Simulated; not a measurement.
## Run report: C, geometry relaxation (part 2 of 2)

Continued. System: C (P6₃mc, 4 atoms in the cell). Method: DFT PBE+D3(BJ), scalar-relativistic, plane waves, PAW, no spin polarisation; cutoff 420 eV, 18×18×6 k-mesh, Gaussian smearing of 0.1 eV. The structure derives from an entry of the Crystallography Open Database.

Geometry of the input (Å; fractional positions):
```
2.4700  0.0000  0.0000
-1.2350  2.1391  0.0000
0.0000  0.0000  6.7900
C  0.0000  0.0000  0.0000
C  0.0000  0.0000  0.5000
C  0.3333  0.6667  0.0050
C  0.6667  0.3333  0.5050
```

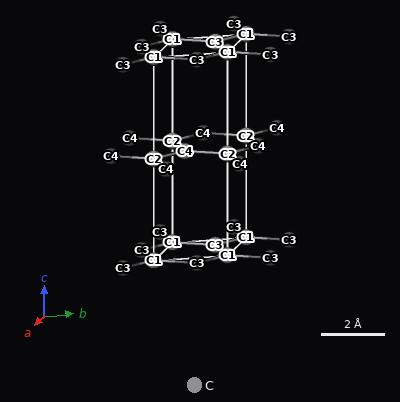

*The geometry at step 4 of the log (ball-and-stick view of the cell of the calculation, seen slightly off an axis; neighbours outside the cell are drawn fainter; atoms are numbered from 1 in the order of the input).*

The program's output, continued:
```
SCF iter   1: F=—  HF=-1004.339407 eV  |F-HF|=—  |Δ(HF+E_count)|=         —  Δρ=3.79e-6  dr2=7.73e-10  ethr=1.31e-7  ⟨swp⟩=3.8  Hψ=15038  notcnv=0
eigensolver tolerance schedule: the retry pair's looser diagonalisation over-reported the residual by 27117.59 of it (diagonalisation noise at an unbounded share of the residual, at the tolerance the schedule requests for it); recorded, not acted on — ethr = c·dr2/N_el stays at c = 1.0e-1
SCF iter   2: F=—  HF=-1004.339425 eV  |F-HF|=—  |Δ(HF+E_count)|=   1.79e-5  Δρ=2.05e-6  dr2=1.84e-10  ethr=4.83e-12  ⟨swp⟩=3.6  Hψ=4179  notcnv=0
iter 3 did not close the SCF: its close was put off for the readings that it lacked (scf_convergence_deferred on its scf_iter line)
SCF iter   3: F=-1004.339425 eV  HF=-1004.339425 eV  |F-HF|=2.77e-11  |Δ(HF+E_count)|=   1.07e-9  Δρ=3.31e-7  dr2=5.16e-12  ethr=1.15e-12  ⟨swp⟩=2.1  Hψ=2874  notcnv=0
iter 4 did not close the SCF: its close was put off for the readings that it lacked (scf_convergence_deferred on its scf_iter line)
SCF iter   4: F=-1004.339425 eV  HF=-1004.339425 eV  |F-HF|=3.87e-12  |Δ(HF+E_count)|=  2.47e-11  Δρ=6.01e-8  dr2=3.02e-13  ethr=1.00e-12  ⟨swp⟩=1.0  Hψ=1776  notcnv=0
iter 5 did not close the SCF: its close was put off for the readings that it lacked (scf_convergence_deferred on its scf_iter line)
SCF iter   5: F=-1004.339425 eV  HF=-1004.339425 eV  |F-HF|=0.00e0  |Δ(HF+E_count)|=  4.09e-12  Δρ=1.21e-8  dr2=1.73e-14  ethr=1.00e-12  ⟨swp⟩=1.0  Hψ=1776  notcnv=0
iter 6 did not close the SCF: its close was put off for the readings that it lacked (scf_convergence_deferred on its scf_iter line)
SCF iter   6: F=-1004.339425 eV  HF=-1004.339425 eV  |F-HF|=1.14e-13  |Δ(HF+E_count)|=  1.14e-13  Δρ=3.20e-9  dr2=1.16e-15  ethr=1.00e-12  ⟨swp⟩=1.0  Hψ=1776  notcnv=0
SCF iter   7: F=-1004.339425 eV  HF=-1004.339425 eV  |F-HF|=2.27e-13  |Δ(HF+E_count)|=  1.14e-13  Δρ=1.05e-9  dr2=2.36e-16  ethr=1.00e-12  ⟨swp⟩=2.8  Hψ=5610  notcnv=0
SCF 7 converged in 7 iterations: F = -1004.339425 eV  dr2 = 2.36e-16
relax step   7: F+E_penalty+E_count = -1004.33942512 eV  Δ(F+E_penalty+E_count) = +7.484e-5 eV  max|allowed force component| = 3.848e-6 eV/Å  Δτ_max = 0.0000 Å  P = -0.005 GPa  Ω = 35.458 Å³  stress off target by 7.91e-3 GPa  SCF on the basis re-selected at this cell (its energy is not comparable with the rows above)  (7 SCF iters)
```

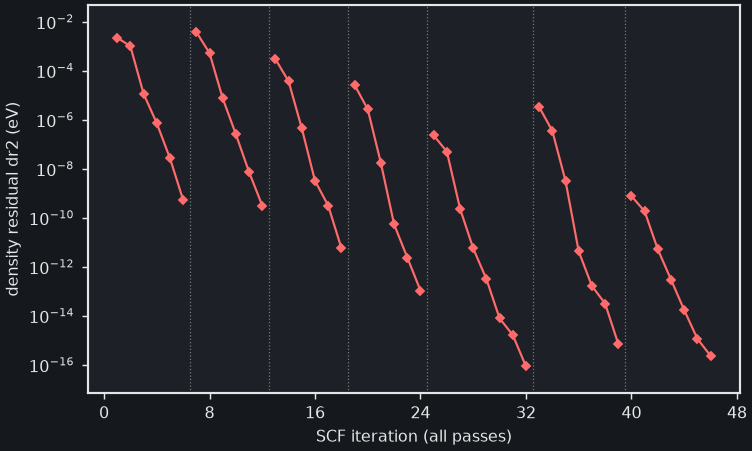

*Convergence of the self-consistent field: density residual dr2 against the SCF iteration. The dotted lines part the SCF passes of the relaxation: geometry steps, rejected trials and re-solves on a re-selected basis.*

The 7 passes take 6 to 8 iterations each, 46 in all.

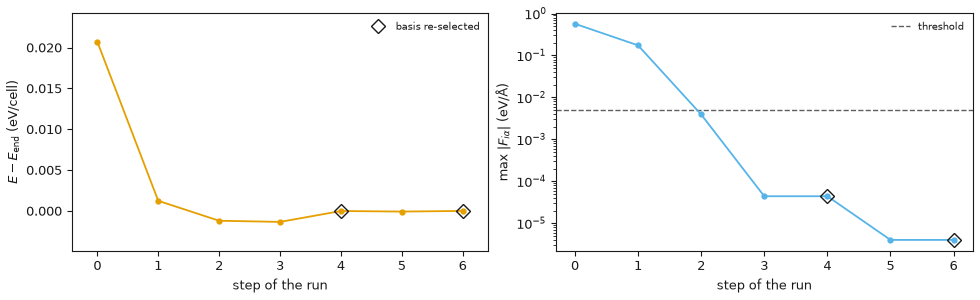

*Progress of the relaxation, step by step (the first geometry is step 0 here and step 1 in the log).*

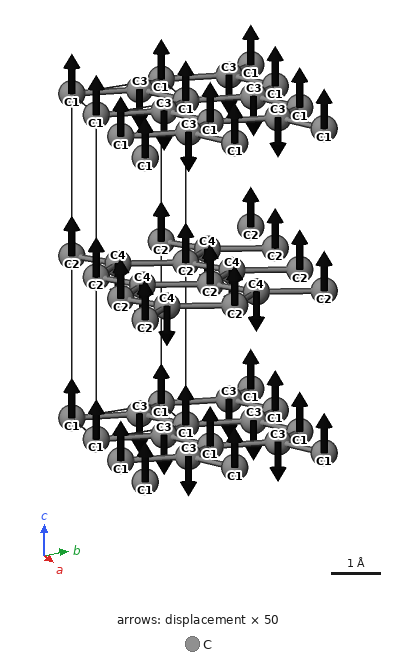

*The starting structure with the displacements (without the part carried along by the change of the cell) as black arrows, magnified 50 times (ball-and-stick view of the cell of the calculation, repeated 3 × 2 × 1, seen slightly off an axis).*

The energy falls by 20.8 meV per cell of the calculation in 4 geometry steps. The largest force component goes from 0.57 to under 0.0001 eV/Å. Pressure: −1.87 GPa at the start and 0.00 GPa at the end. The largest moves relative to the cell, 0.017 Å, are those of C1, C2, C3 and C4. The volume changes by −1.2 %, with a = b 2.470 → 2.465 Å (−0.2 %), c 6.790 → 6.738 Å (−0.8 %). The space group (tolerance 0.01 Å) goes from P6_3mc (No. 186) to P6_3/mmc (No. 194). The energy change given includes the shifts at the re-selections in mid-walk, which come without any move. A last SCF at the same geometry on a re-selected plane-wave basis shifts the energy by +0.1 meV per cell of the calculation. (Atoms are counted from 1 in the order of the input.)

```
basis re-selected at this cell: Δ(F+E_penalty+E_count) = +7.484e-5 eV, ΔP = -0.002 GPa vs the last step (what re-selecting the basis moved, of the pressure what is left beyond the Pulay correction that the steps carried, after the strain that the cell walked since its last selection, with what the two solves' SCF thresholds leave and, on support functions, any second-order correction that the steps lacked; it is no measure of the basis error at this ecutwfc). This SCF's stress stands 7.91e-3 GPa from its target on what of the cell is left free (relax.cell.stress_tol is 5.00e-2 GPa) and its largest allowed force component is 3.85e-6 eV/Å (relax.f_tol is 5.00e-3 eV/Å): within both
SCF converged after 7 iterations
Free energy (F): -1004.339425 eV
Harris-Foulkes:  -1004.339425 eV  (|F-HF|=2.27e-13)
Internal energy: -1004.338621 eV  (E = F + TS)
E sigma→0 (E₀):  -1004.339023 eV
Entropy (-TS):   -0.000804 eV (-0.201 meV/atom)
Fermi energy:    6.929956 eV
--- Per-component energies (eV) ---
  E_band       = -35.063509
  E_kinetic    = 363.779188
  E_local      = -615.440371  (includes V_loc(G=0)·N_el)
  E_nonlocal   = 109.223070
  E_hartree    = 186.212247
  E_xc         = -192.076131
  E_vxc        = -237.830074  (∫ρ·V_xc dr)
  E_paw        = -397.380833  (= ΣΔE_a)
  E_vpaw       = -27.219848  (= ΣTr[D̂ρ^β])
  E_aug_tail   = 0.000030  (compensation charges beyond the density's cutoff)
  E_ewald      = -458.033513
  E_disp       = -0.622309  (pairwise vdW)
  E_smearing   = -0.000804  (= −TS)
  E_closure    = 0.000000  (closes the sum)
  Σ components = -1004.339425   (vs F -1004.339425, Δ=0.00e0)
--- Forces (eV/Å), atoms counted from 1 ---
  atom   1  C      0.00000000    -0.00000000    -0.00000373
  atom   2  C      0.00000000     0.00000000    -0.00000373
  atom   3  C      0.00000000     0.00000000     0.00000396
  atom   4  C      0.00000000    -0.00000000     0.00000396
  max |Σ_I F_I| component: 4.65e-7 eV/Å
--- Stress (GPa, compression-positive) ---
       -0.002988       0.000000       0.000000
        0.000000      -0.002988      -0.000000
        0.000000       0.000000      -0.007906
  P = ⅓ Tr σ = -0.0046 GPa (-0.046 kbar)
--- Band table (eV; the first three rows and the last of 148) ---
  k-point 0: bands = ["-12.7140", "-12.4234", "-1.5649", "0.3597", "3.9142", "3.9142", "3.9313", "3.9313", "11.1879", "15.2768", "15.2768", "15.3251"]
  k-point 1: bands = ["-12.6956", "-12.4441", "-1.4558", "0.2018", "3.9154", "3.9154", "3.9302", "3.9302", "11.5223", "15.2801", "15.2801", "15.3221"]
  k-point 2: bands = ["-12.6448", "-12.4997", "-1.1472", "-0.2001", "3.9187", "3.9187", "3.9271", "3.9271", "12.4486", "15.2878", "15.2878", "15.3126"]
  k-point 147: bands = ["-5.6476", "-5.6476", "-5.6412", "-5.6412", "-3.6129", "-3.6129", "6.9271", "6.9271", "6.9460", "6.9460", "17.1097", "17.1097"]
--- Relaxed structure (5 steps of the walk, 5 accepted, 2 SCFs on fresh bases) ---
  F+E_penalty+E_count = -1004.33942512 eV   max|allowed force component| = 3.848e-6 eV/Å   (the final SCF, on the basis selected at the relaxed cell)
  cell:  # Å, volume = 35.4582 Å³
    - [2.4649796695695763, 0.0, 1.4423564412355795e-34]
    - [-1.2324898347847881, 2.1347350136594243, -3.048057808104136e-35]
    - [3.965022248111095e-34, 1.3216740827036984e-34, 6.738433246697391]
  atoms:
    - { symbol: C, position: [5.743787471700554e-34, -3.841508732610261e-33, 0.0025000174709224566] }
    - { symbol: C, position: [1.0890433284800685e-33, 3.8415087326102616e-33, 0.5025000174709224] }
    - { symbol: C, position: [0.3333333333333333, 0.6666666666666667, 0.0024999825290775443] }
    - { symbol: C, position: [0.6666666666666666, 0.3333333333333333, 0.5024999825290775] }
```

Trajectory as extended XYZ (Å, eV, eV/Å), 7 frames, from step=1 to step=7:
```
4
Lattice="2.4700 0.0000 0.0000 -1.2350 2.1391 0.0000 0.0000 0.0000 6.7900" Properties=species:S:1:pos:R:3:forces:R:3 step=1 energy=-1004.31872 pressure_GPa=-1.87
C     0.0000    0.0000    0.0000    0.0000   0.0000   0.5686
C     0.0000    0.0000    3.3950    0.0000   0.0000   0.5686
C     0.0000    1.4261    0.0340    0.0000   0.0000  -0.5686
C     1.2350    0.7130    3.4289    0.0000   0.0000  -0.5686
4
Lattice="2.4679 0.0000 0.0000 -1.2340 2.1373 0.0000 0.0000 0.0000 6.7472" Properties=species:S:1:pos:R:3:forces:R:3 step=2 energy=-1004.33818 pressure_GPa=-1.02
C     0.0000    0.0000    0.0221    0.0000   0.0000  -0.1741
C     0.0000    0.0000    3.3957    0.0000   0.0000  -0.1741
C     0.0000    1.4249    0.0117    0.0000   0.0000   0.1742
C     1.2340    0.7124    3.3853    0.0000   0.0000   0.1742
4
Lattice="2.4663 0.0000 0.0000 -1.2332 2.1359 0.0000 0.0000 0.0000 6.7385" Properties=species:S:1:pos:R:3:forces:R:3 step=3 energy=-1004.34062 pressure_GPa=-0.42
C     0.0000    0.0000    0.0170    0.0000   0.0000  -0.0039
C     0.0000    0.0000    3.3862    0.0000   0.0000  -0.0039
C     0.0000    1.4239    0.0167    0.0000   0.0000   0.0039
C     1.2332    0.7120    3.3860    0.0000   0.0000   0.0039
4
Lattice="2.4651 0.0000 0.0000 -1.2326 2.1349 0.0000 0.0000 0.0000 6.7410" Properties=species:S:1:pos:R:3:forces:R:3 step=4 energy=-1004.34077 pressure_GPa=-0.00
C     0.0000    0.0000    0.0169    0.0000   0.0000   0.0000
C     0.0000    0.0000    3.3874    0.0000   0.0000   0.0000
C     0.0000    1.4232    0.0169    0.0000   0.0000   0.0000
C     1.2326    0.7116    3.3874    0.0000   0.0000   0.0000
4
Lattice="2.4651 0.0000 0.0000 -1.2326 2.1349 0.0000 0.0000 0.0000 6.7410" Properties=species:S:1:pos:R:3:forces:R:3 step=5 energy=-1004.33943 pressure_GPa=-0.06
C     0.0000    0.0000    0.0169    0.0000   0.0000   0.0000
C     0.0000    0.0000    3.3874    0.0000   0.0000   0.0000
C     0.0000    1.4232    0.0169    0.0000   0.0000   0.0000
C     1.2326    0.7116    3.3874    0.0000   0.0000   0.0000
4
Lattice="2.4650 0.0000 0.0000 -1.2325 2.1347 0.0000 0.0000 0.0000 6.7384" Properties=species:S:1:pos:R:3:forces:R:3 step=6 energy=-1004.33950 pressure_GPa=-0.00
C     0.0000    0.0000    0.0168    0.0000   0.0000   0.0000
C     0.0000    0.0000    3.3861    0.0000   0.0000   0.0000
C     0.0000    1.4232    0.0168    0.0000   0.0000   0.0000
C     1.2325    0.7116    3.3861    0.0000   0.0000   0.0000
4
Lattice="2.4650 0.0000 0.0000 -1.2325 2.1347 0.0000 0.0000 0.0000 6.7384" Properties=species:S:1:pos:R:3:forces:R:3 step=7 energy=-1004.33943 pressure_GPa=-0.00
C     0.0000    0.0000    0.0168    0.0000   0.0000   0.0000
C     0.0000    0.0000    3.3861    0.0000   0.0000   0.0000
C     0.0000    1.4232    0.0168    0.0000   0.0000   0.0000
C     1.2325    0.7116    3.3861    0.0000   0.0000   0.0000
```

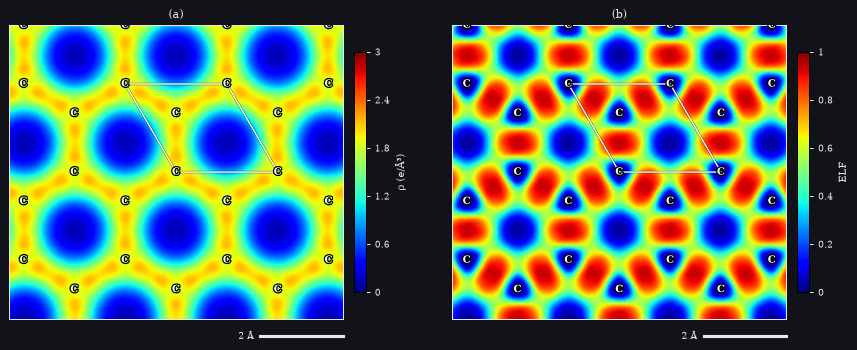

*(a) valence pseudo-density; (b) electron localisation function on the (001) plane of the conventional cell.*

Atoms in the plane: C. C–C (1.42 Å): ρ at the midpoint is about 2 e/Å³; the ELF peaks at about 0.95 between the atoms, which marks a covalent bond. Away from the nuclei the density in this plane falls to 0.15 e/Å³ at its lowest. In a PAW calculation such maps are meaningful between the atoms, not at the nuclei.

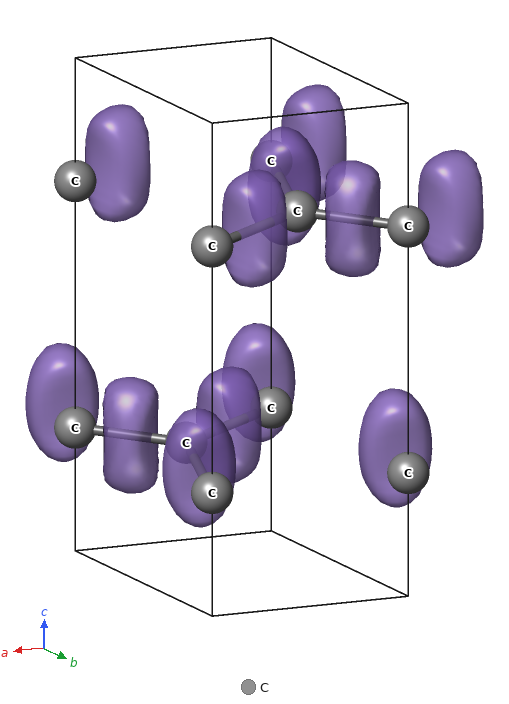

*Isosurface of the ELF at 0.75 (purple), seen at an oblique angle. Core shells and regions of very low density are left out. Sticks mark near contacts. The outline is the cell set on symmetry axes.*

The ELF exceeds this value in six regions between bonded C–C atoms (shared pairs), counted in one cell of 4 atoms.  Values along some short contacts: C–C (1.42 Å): the ELF peaks at about 0.95 between the atoms, which marks localised, shared-pair bonding.

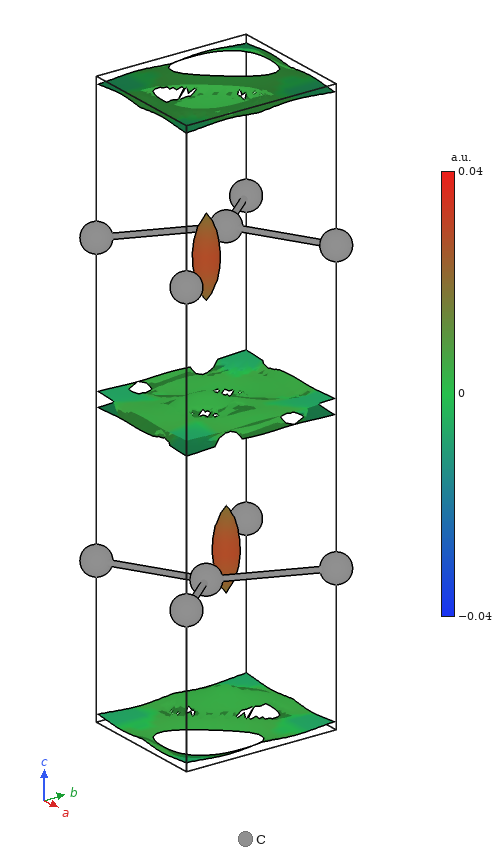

*Non-covalent interaction (NCI) plot: the surface where the reduced density gradient is 0.4, for densities under 0.05 a.u., coloured by sign(λ₂)ρ; seen slightly off an axis. The outline is the cell set on symmetry axes.*

Sheets between layers or molecules: weak, van der Waals-like contact (green) (×2) Between C on one side and C on the other: a weak, van der Waals-like contact (green) (×4)

Results in brief:

```json
{"quantity": "outcome", "value": "converged"}
{"quantity": "space group (tolerance 0.01 Å)", "value": "P6₃mc (186) → P6₃/mmc (194)"}
{"quantity": "electrons treated", "value": "16"}
{"quantity": "free energy", "value": "−1004.3394 eV"}
{"quantity": "Fermi energy", "value": "6.930 eV"}
{"quantity": "gap on the k-point mesh", "value": "none (metallic)"}
{"quantity": "pressure", "value": "0.00 GPa"}
{"quantity": "final volume", "value": "35.46 Å³"}
{"quantity": "largest force (length of the vector) at the end", "value": "under 0.001 eV/Å"}
{"quantity": "final cell", "value": "a = 2.465 Å, b = 2.465 Å, c = 6.738 Å, α = 90.00°, β = 90.00°, γ = 120.00°"}
{"quantity": "wall time", "value": "17 s (CPU time 33 s)"}
{"quantity": "peak memory", "value": "0.43 GiB"}
```
